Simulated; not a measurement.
## Geometry relaxation, with input and output: W (part 2 of 2)

Continued. System: W (slab, 24 atoms in the cell). Method: DFT PBE, scalar-relativistic, plane waves, PAW; cutoff 420 eV, 3×14×1 k-mesh, Gaussian smearing of 0.1 eV. The structure derives from an entry of the Crystallography Open Database. The run did not end well. The input holds or restrains some coordinates. It belongs to a series of runs on one base structure; here: flat (1 1 0) slab.

Geometry of the input (Å; fractional positions):
```
16.5422  0.0000  0.0000
-1.8380  2.5994  0.0000
0.0000  0.0000  21.0045
W  0.0000  0.0000  0.0714
W  -0.0000  0.5000  0.1786
W  0.1667  0.0000  0.0714
W  0.1667  0.5000  0.1786
W  0.3333  0.0000  0.0714
W  0.3333  0.5000  0.1786
W  0.5000  0.0000  0.0714
W  0.5000  0.5000  0.1786
W  0.6667  0.0000  0.0714
W  0.6667  0.5000  0.1786
W  0.8333  0.0000  0.0714
W  0.8333  0.5000  0.1786
W  1.0000  1.0000  0.2858
W  -0.0000  0.5000  0.3929
W  0.1667  1.0000  0.2858
W  0.1667  0.5000  0.3929
W  0.3333  1.0000  0.2858
W  0.3333  0.5000  0.3929
W  0.5000  1.0000  0.2858
W  0.5000  0.5000  0.3929
W  0.6667  1.0000  0.2858
W  0.6667  0.5000  0.3929
W  0.8333  1.0000  0.2858
W  0.8333  0.5000  0.3929
```

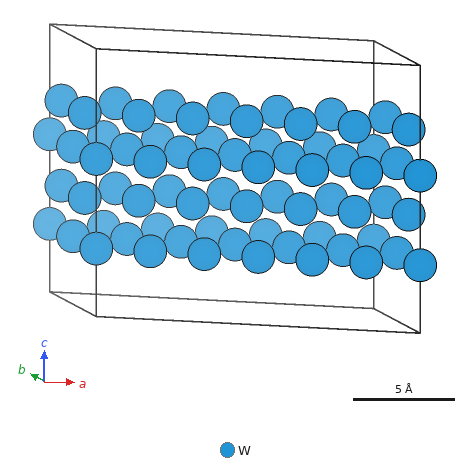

**Figure 1.** The geometry at step 2 of the log (spheres-only view of the 1 × 2 repeat of the cell, with the vacuum cut short, seen slightly off an axis).

### Output, continued
```
SCF iter   1: F=—  HF=-249218.333873 eV  |F-HF|=—  |Δ(HF+E_count)|=         —  Δρ=7.00e-3  dr2=1.57e0  ethr=4.80e-4  p=0.067 e·Å  D=1.34e-2 V/Å  ΔV_dip=-0.28 eV  dr2_dipole=1.84e-3  V_vac-E_F(+/−)=4.64/4.92 eV  ⟨swp⟩=1.7  Hψ=14615  notcnv=0  defer=269
efield: sawtooth ramp at fractional position 0.7122 (handed on by an earlier solve), width 0.0400; the density the first Hamiltonian is built on has a dipole p = 0.067 e·Å; the dipole correction subtracts the counter field D = 1.34e-2 V/Å, which shifts the + side's vacuum level by -0.28 eV against the − side's; the planar-averaged density in the ramp window peaks in size at 3.8e-6 e/Å³
preconditioner: auto → LDOS  [metal: Δε(μ)=0.020 eV  Ē_g=4.492 eV  σ=0.100 eV  W_gap=0.11  n_scr=184 (ndim 8)  ℏωp=14.8 eV  f_vac=0.493  D(μ)=15.52/eV (n_scr^D=68)  β→1.0]
SCF iter   2: F=—  HF=-249218.319354 eV  |F-HF|=—  |Δ(HF+E_count)|=   1.45e-2  Δρ=5.16e-3  dr2=1.22e0  ethr=4.67e-4  p=0.009 e·Å  D=1.79e-3 V/Å  ΔV_dip=-0.04 eV  dr2_dipole=7.58e-4  V_vac-E_F(+/−)=4.89/4.92 eV  ⟨swp⟩=3.0  Hψ=8202  notcnv=0  defer=269
SCF iter   3: F=—  HF=-249218.153430 eV  |F-HF|=—  |Δ(HF+E_count)|=   1.66e-1  Δρ=9.53e-4  dr2=2.29e-2  ethr=3.64e-4  p=0.036 e·Å  D=7.12e-3 V/Å  ΔV_dip=-0.15 eV  dr2_dipole=1.78e-3  V_vac-E_F(+/−)=4.77/4.92 eV  ⟨swp⟩=2.0  Hψ=6138  notcnv=0  defer=281
SCF iter   4: F=—  HF=-249218.149993 eV  |F-HF|=—  |Δ(HF+E_count)|=   3.44e-3  Δρ=2.50e-4  dr2=9.96e-4  ethr=6.81e-6  p=0.032 e·Å  D=6.33e-3 V/Å  ΔV_dip=-0.13 eV  dr2_dipole=1.88e-5  V_vac-E_F(+/−)=4.79/4.92 eV  ⟨swp⟩=3.1  Hψ=8411  notcnv=0  defer=456
SCF iter   5: F=—  HF=-249218.150121 eV  |F-HF|=—  |Δ(HF+E_count)|=   1.27e-4  Δρ=8.32e-5  dr2=1.54e-4  ethr=2.96e-7  p=0.031 e·Å  D=6.22e-3 V/Å  ΔV_dip=-0.13 eV  dr2_dipole=5.47e-6  V_vac-E_F(+/−)=4.79/4.92 eV  ⟨swp⟩=2.9  Hψ=7659  notcnv=0  defer=456
SCF iter   6: F=—  HF=-249218.150108 eV  |F-HF|=—  |Δ(HF+E_count)|=   1.23e-5  Δρ=2.82e-5  dr2=1.20e-5  ethr=4.57e-8  p=0.032 e·Å  D=6.34e-3 V/Å  ΔV_dip=-0.13 eV  dr2_dipole=2.19e-6  V_vac-E_F(+/−)=4.79/4.92 eV  ⟨swp⟩=2.7  Hψ=6807  notcnv=0  defer=456
SCF iter   7: F=—  HF=-249218.151261 eV  |F-HF|=—  |Δ(HF+E_count)|=   1.15e-3  Δρ=1.06e-5  dr2=1.71e-6  ethr=3.57e-9  p=0.032 e·Å  D=6.38e-3 V/Å  ΔV_dip=-0.13 eV  dr2_dipole=1.26e-7  V_vac-E_F(+/−)=4.78/4.92 eV  ⟨swp⟩=2.7  Hψ=6236  notcnv=0  defer=463
iter 8 did not close the SCF: its close was put off until two iterations running show no level that it waits for move by more than its bar (scf_convergence_deferred on its scf_iter line)
SCF iter   8: F=-249218.151263 eV  HF=-249218.151263 eV  |F-HF|=2.12e-8  |Δ(HF+E_count)|=   1.42e-6  Δρ=2.08e-6  dr2=8.80e-8  ethr=2.98e-11  p=0.032 e·Å  D=6.40e-3 V/Å  ΔV_dip=-0.13 eV  dr2_dipole=1.26e-8  V_vac-E_F(+/−)=4.78/4.92 eV  ⟨swp⟩=20.7  Hψ=45809  notcnv=0
iter 9 did not close the SCF: its close was put off until two iterations running show no level that it waits for move by more than its bar (scf_convergence_deferred on its scf_iter line)
SCF iter   9: F=-249218.151263 eV  HF=-249218.151263 eV  |F-HF|=4.28e-9  |Δ(HF+E_count)|=   3.51e-8  Δρ=6.96e-7  dr2=1.23e-8  ethr=2.62e-11  p=0.032 e·Å  D=6.41e-3 V/Å  ΔV_dip=-0.13 eV  dr2_dipole=4.19e-10  V_vac-E_F(+/−)=4.78/4.92 eV  ⟨swp⟩=9.7  Hψ=32461  notcnv=0
SCF iter  10: F=-249218.151263 eV  HF=-249218.151263 eV  |F-HF|=1.34e-9  |Δ(HF+E_count)|=   4.25e-9  Δρ=2.88e-7  dr2=1.86e-9  ethr=3.67e-12  p=0.032 e·Å  D=6.41e-3 V/Å  ΔV_dip=-0.13 eV  dr2_dipole=9.56e-13  V_vac-E_F(+/−)=4.78/4.92 eV  ⟨swp⟩=8.6  Hψ=29317  notcnv=0
SCF 3 converged in 10 iterations: F = -249218.151263 eV  dr2 = 1.86e-9
relax step   3: F+E_penalty+E_count = -249218.15126274 eV  Δ(F+E_penalty+E_count) = -1.395e-1 eV  max|allowed force component| = 2.945e-1 eV/Å  Δτ_max = 0.0956 Å  (10 SCF iters, accepted)
SCF iter   1: F=—  HF=-249218.177811 eV  |F-HF|=—  |Δ(HF+E_count)|=         —  Δρ=1.24e-3  dr2=4.86e-2  ethr=1.55e-4  p=0.032 e·Å  D=6.41e-3 V/Å  ΔV_dip=-0.13 eV  dr2_dipole=2.28e-4  V_vac-E_F(+/−)=4.78/4.92 eV  ⟨swp⟩=2.2  Hψ=7059  notcnv=0  defer=349
efield: sawtooth ramp at fractional position 0.7122 (handed on by an earlier solve), width 0.0400; the density the first Hamiltonian is built on has a dipole p = 0.032 e·Å; the dipole correction subtracts the counter field D = 6.41e-3 V/Å, which shifts the + side's vacuum level by -0.13 eV against the − side's; the planar-averaged density in the ramp window peaks in size at 3.2e-6 e/Å³
preconditioner: auto → LDOS  [metal: Δε(μ)=0.021 eV  Ē_g=4.489 eV  σ=0.100 eV  W_gap=0.12  n_scr=184 (ndim 8)  ℏωp=14.8 eV  f_vac=0.493  D(μ)=15.39/eV (n_scr^D=64)  β→1.0]
SCF iter   2: F=—  HF=-249218.177762 eV  |F-HF|=—  |Δ(HF+E_count)|=   4.90e-5  Δρ=9.65e-4  dr2=4.46e-2  ethr=1.45e-5  p=0.021 e·Å  D=4.16e-3 V/Å  ΔV_dip=-0.09 eV  dr2_dipole=6.02e-4  V_vac-E_F(+/−)=4.83/4.92 eV  ⟨swp⟩=3.1  Hψ=8166  notcnv=0  defer=363
SCF iter   3: F=—  HF=-249218.171591 eV  |F-HF|=—  |Δ(HF+E_count)|=   6.17e-3  Δρ=1.45e-4  dr2=4.03e-4  ethr=1.33e-5  p=0.025 e·Å  D=4.99e-3 V/Å  ΔV_dip=-0.10 eV  dr2_dipole=1.39e-4  V_vac-E_F(+/−)=4.81/4.92 eV  ⟨swp⟩=2.0  Hψ=5695  notcnv=0  defer=363
SCF iter   4: F=—  HF=-249218.172677 eV  |F-HF|=—  |Δ(HF+E_count)|=   1.09e-3  Δρ=5.20e-5  dr2=5.15e-5  ethr=1.20e-7  p=0.024 e·Å  D=4.85e-3 V/Å  ΔV_dip=-0.10 eV  dr2_dipole=2.29e-6  V_vac-E_F(+/−)=4.81/4.92 eV  ⟨swp⟩=3.0  Hψ=8320  notcnv=0  defer=363
SCF iter   5: F=—  HF=-249218.172685 eV  |F-HF|=—  |Δ(HF+E_count)|=   7.61e-6  Δρ=1.76e-5  dr2=7.11e-6  ethr=1.53e-8  p=0.024 e·Å  D=4.83e-3 V/Å  ΔV_dip=-0.10 eV  dr2_dipole=3.34e-7  V_vac-E_F(+/−)=4.81/4.92 eV  ⟨swp⟩=2.5  Hψ=6747  notcnv=0  defer=365
SCF iter   6: F=-249218.172686 eV  HF=-249218.172686 eV  |F-HF|=5.12e-8  |Δ(HF+E_count)|=   7.90e-7  Δρ=6.08e-6  dr2=6.45e-7  ethr=1.61e-9  p=0.024 e·Å  D=4.86e-3 V/Å  ΔV_dip=-0.10 eV  dr2_dipole=1.39e-7  V_vac-E_F(+/−)=4.81/4.92 eV  ⟨swp⟩=21.9  Hψ=45370  notcnv=0
SCF 4 converged in 6 iterations: F = -249218.172686 eV  dr2 = 6.45e-7
relax step   4: F+E_penalty+E_count = -249218.17268575 eV  Δ(F+E_penalty+E_count) = -2.142e-2 eV  max|allowed force component| = 2.045e-2 eV/Å  Δτ_max = 0.0170 Å  (6 SCF iters, dr2 threshold 5.42e-6 eV, accepted)
SCF iter   1: F=—  HF=-249218.172244 eV  |F-HF|=—  |Δ(HF+E_count)|=         —  Δρ=5.85e-4  dr2=1.48e-2  ethr=3.63e-5  p=0.024 e·Å  D=4.85e-3 V/Å  ΔV_dip=-0.10 eV  dr2_dipole=2.95e-3  V_vac-E_F(+/−)=4.81/4.92 eV  ⟨swp⟩=2.1  Hψ=6928  notcnv=0  defer=65
efield: sawtooth ramp at fractional position 0.7122 (handed on by an earlier solve), width 0.0400; the density the first Hamiltonian is built on has a dipole p = 0.024 e·Å; the dipole correction subtracts the counter field D = 4.85e-3 V/Å, which shifts the + side's vacuum level by -0.10 eV against the − side's; the planar-averaged density in the ramp window peaks in size at 3.0e-6 e/Å³
preconditioner: auto → LDOS  [metal: Δε(μ)=0.018 eV  Ē_g=4.485 eV  σ=0.100 eV  W_gap=0.10  n_scr=184 (ndim 8)  ℏωp=14.8 eV  f_vac=0.493  D(μ)=15.60/eV (n_scr^D=68)  β→1.0]
SCF iter   2: F=—  HF=-249218.171775 eV  |F-HF|=—  |Δ(HF+E_count)|=   4.69e-4  Δρ=2.36e-4  dr2=3.71e-3  ethr=4.42e-6  p=0.022 e·Å  D=4.39e-3 V/Å  ΔV_dip=-0.09 eV  dr2_dipole=2.06e-6  V_vac-E_F(+/−)=4.82/4.91 eV  ⟨swp⟩=2.0  Hψ=5973  notcnv=0  defer=60
SCF iter   3: F=—  HF=-249218.171565 eV  |F-HF|=—  |Δ(HF+E_count)|=   2.10e-4  Δρ=9.02e-5  dr2=4.34e-4  ethr=1.10e-6  p=0.023 e·Å  D=4.68e-3 V/Å  ΔV_dip=-0.10 eV  dr2_dipole=7.48e-6  V_vac-E_F(+/−)=4.82/4.92 eV  ⟨swp⟩=2.3  Hψ=5595  notcnv=0  defer=60
```

### Trajectory as extended XYZ (Å, eV, eV/Å), 4 frames, from step=1 to step=4
```
24
Lattice="16.5422 0.0000 0.0000 -1.8380 2.5994 0.0000 0.0000 0.0000 21.0045" Properties=species:S:1:pos:R:3:forces:R:3 step=1 energy=-249218.01179
W     0.0000    0.0000    1.5000    0.0000   0.0000   0.6653
W    -0.9190    1.2997    3.7511    0.0000   0.0000  -0.6512
W     2.7570    0.0000    1.5000    0.0000   0.0000   0.6653
W     1.8380    1.2997    3.7511    0.0000   0.0000  -0.6512
W     5.5141    0.0000    1.5000    0.0000   0.0000   0.6653
W     4.5951    1.2997    3.7511    0.0000   0.0000  -0.6512
W     8.2711    0.0000    1.5000    0.0000   0.0000   0.6653
W     7.3521    1.2997    3.7511    0.0000   0.0000  -0.6512
W    11.0282    0.0000    1.5000    0.0000   0.0000   0.6653
W    10.1091    1.2997    3.7511    0.0000   0.0000  -0.6512
W    13.7852    0.0000    1.5000    0.0000   0.0000   0.6653
W    12.8662    1.2997    3.7511    0.0000   0.0000  -0.6512
W    14.7042    2.5994    6.0022    0.0000   0.0000   0.6512
W    -0.9190    1.2997    8.2533    0.0000   0.0000  -0.6653
W     0.9190    2.5994    6.0022    0.0000   0.0000   0.6512
W     1.8380    1.2997    8.2533    0.0000   0.0000  -0.6653
W     3.6761    2.5994    6.0022    0.0000   0.0000   0.6512
W     4.5951    1.2997    8.2533    0.0000   0.0000  -0.6653
W     6.4331    2.5994    6.0022    0.0000   0.0000   0.6512
W     7.3521    1.2997    8.2533    0.0000   0.0000  -0.6653
W     9.1901    2.5994    6.0022    0.0000   0.0000   0.6512
W    10.1091    1.2997    8.2533    0.0000   0.0000  -0.6653
W    11.9472    2.5994    6.0022    0.0000   0.0000   0.6512
W    12.8662    1.2997    8.2533    0.0000   0.0000  -0.6653
24
Lattice="16.5422 0.0000 0.0000 -1.8380 2.5994 0.0000 0.0000 0.0000 21.0045" Properties=species:S:1:pos:R:3:forces:R:3 step=2 energy=-249217.43873 accepted=F
W     0.0000    0.0000    1.5000    0.0000   0.0000   0.5659
W    -0.9190    1.2997    3.7511    0.0000   0.0000  -0.4419
W     2.7570    0.0000    1.5000    0.0000   0.0000   0.5659
W     1.8380    1.2997    3.7511    0.0000   0.0000  -0.4419
W     5.5141    0.0000    1.5000    0.0000   0.0000   0.5659
W     4.5951    1.2997    3.7511    0.0000   0.0000  -0.4419
W     8.2711    0.0000    1.5000    0.0000   0.0000   0.5659
W     7.3521    1.2997    3.7511    0.0000   0.0000  -0.4419
W    11.0282    0.0000    1.5000    0.0000   0.0000   0.5659
W    10.1091    1.2997    3.7511    0.0000   0.0000  -0.4419
W    13.7852    0.0000    1.5000    0.0000   0.0000   0.5659
W    12.8662    1.2997    3.7511    0.0000   0.0000  -0.4419
W    14.7042    2.5994    6.0371    0.0000   0.0000  -1.7706
W    -0.9190    1.2997    8.0571    0.0000   0.0000   1.6471
W     0.9190    2.5994    6.0371    0.0000   0.0000  -1.7706
W     1.8380    1.2997    8.0571    0.0000   0.0000   1.6471
W     3.6761    2.5994    6.0371    0.0000   0.0000  -1.7706
W     4.5951    1.2997    8.0571    0.0000   0.0000   1.6471
W     6.4331    2.5994    6.0371    0.0000   0.0000  -1.7706
W     7.3521    1.2997    8.0571    0.0000   0.0000   1.6471
W     9.1901    2.5994    6.0371    0.0000   0.0000  -1.7706
W    10.1091    1.2997    8.0571    0.0000   0.0000   1.6471
W    11.9472    2.5994    6.0371    0.0000   0.0000  -1.7706
W    12.8662    1.2997    8.0571    0.0000   0.0000   1.6471
24
Lattice="16.5422 0.0000 0.0000 -1.8380 2.5994 0.0000 0.0000 0.0000 21.0045" Properties=species:S:1:pos:R:3:forces:R:3 step=3 energy=-249218.15126
W     0.0000    0.0000    1.5000    0.0000   0.0000   0.6170
W    -0.9190    1.2997    3.7511    0.0000   0.0000  -0.5824
W     2.7570    0.0000    1.5000    0.0000   0.0000   0.6170
W     1.8380    1.2997    3.7511    0.0000   0.0000  -0.5824
W     5.5141    0.0000    1.5000    0.0000   0.0000   0.6170
W     4.5951    1.2997    3.7511    0.0000   0.0000  -0.5824
W     8.2711    0.0000    1.5000    0.0000   0.0000   0.6170
W     7.3521    1.2997    3.7511    0.0000   0.0000  -0.5824
W    11.0282    0.0000    1.5000    0.0000   0.0000   0.6170
W    10.1091    1.2997    3.7511    0.0000   0.0000  -0.5824
W    13.7852    0.0000    1.5000    0.0000   0.0000   0.6170
W    12.8662    1.2997    3.7511    0.0000   0.0000  -0.5824
W    14.7042    2.5994    6.0120    0.0000   0.0000  -0.2945
W    -0.9190    1.2997    8.1578    0.0000   0.0000   0.2599
W     0.9190    2.5994    6.0120    0.0000   0.0000  -0.2945
W     1.8380    1.2997    8.1578    0.0000   0.0000   0.2599
W     3.6761    2.5994    6.0120    0.0000   0.0000  -0.2945
W     4.5951    1.2997    8.1578    0.0000   0.0000   0.2599
W     6.4331    2.5994    6.0120    0.0000   0.0000  -0.2945
W     7.3521    1.2997    8.1578    0.0000   0.0000   0.2599
W     9.1901    2.5994    6.0120    0.0000   0.0000  -0.2945
W    10.1091    1.2997    8.1578    0.0000   0.0000   0.2599
W    11.9472    2.5994    6.0120    0.0000   0.0000  -0.2945
W    12.8662    1.2997    8.1578    0.0000   0.0000   0.2599
24
Lattice="16.5422 0.0000 0.0000 -1.8380 2.5994 0.0000 0.0000 0.0000 21.0045" Properties=species:S:1:pos:R:3:forces:R:3 step=4 energy=-249218.17269
W     0.0000    0.0000    1.5000    0.0000   0.0000   0.6264
W    -0.9190    1.2997    3.7511    0.0000   0.0000  -0.6457
W     2.7570    0.0000    1.5000    0.0000   0.0000   0.6264
W     1.8380    1.2997    3.7511    0.0000   0.0000  -0.6457
W     5.5141    0.0000    1.5000    0.0000   0.0000   0.6264
W     4.5951    1.2997    3.7511    0.0000   0.0000  -0.6457
W     8.2711    0.0000    1.5000    0.0000   0.0000   0.6264
W     7.3521    1.2997    3.7511    0.0000   0.0000  -0.6457
W    11.0282    0.0000    1.5000    0.0000   0.0000   0.6264
W    10.1091    1.2997    3.7511    0.0000   0.0000  -0.6457
W    13.7852    0.0000    1.5000    0.0000   0.0000   0.6264
W    12.8662    1.2997    3.7511    0.0000   0.0000  -0.6457
W    14.7042    2.5994    6.0039    0.0000   0.0000  -0.0013
W    -0.9190    1.2997    8.1748    0.0000   0.0000   0.0205
W     0.9190    2.5994    6.0039    0.0000   0.0000  -0.0013
W     1.8380    1.2997    8.1748    0.0000   0.0000   0.0205
W     3.6761    2.5994    6.0039    0.0000   0.0000  -0.0013
W     4.5951    1.2997    8.1748    0.0000   0.0000   0.0205
W     6.4331    2.5994    6.0039    0.0000   0.0000  -0.0013
W     7.3521    1.2997    8.1748    0.0000   0.0000   0.0205
W     9.1901    2.5994    6.0039    0.0000   0.0000  -0.0013
W    10.1091    1.2997    8.1748    0.0000   0.0000   0.0205
W    11.9472    2.5994    6.0039    0.0000   0.0000  -0.0013
W    12.8662    1.2997    8.1748    0.0000   0.0000   0.0205
```

### Outcome

```tsv
quantity	value
outcome	stopped at the time limit
hardware	4 threads of AMD EPYC (Zen 3), 189 GiB of memory available, shared host
wall time	24 min (CPU time 1.6 h)
peak memory	5.1 GiB
```

### Diagnosis

The run was cut off by its time limit, so the output is incomplete. Warnings of the run: the k-point mesh lowers the symmetry that the run can use.
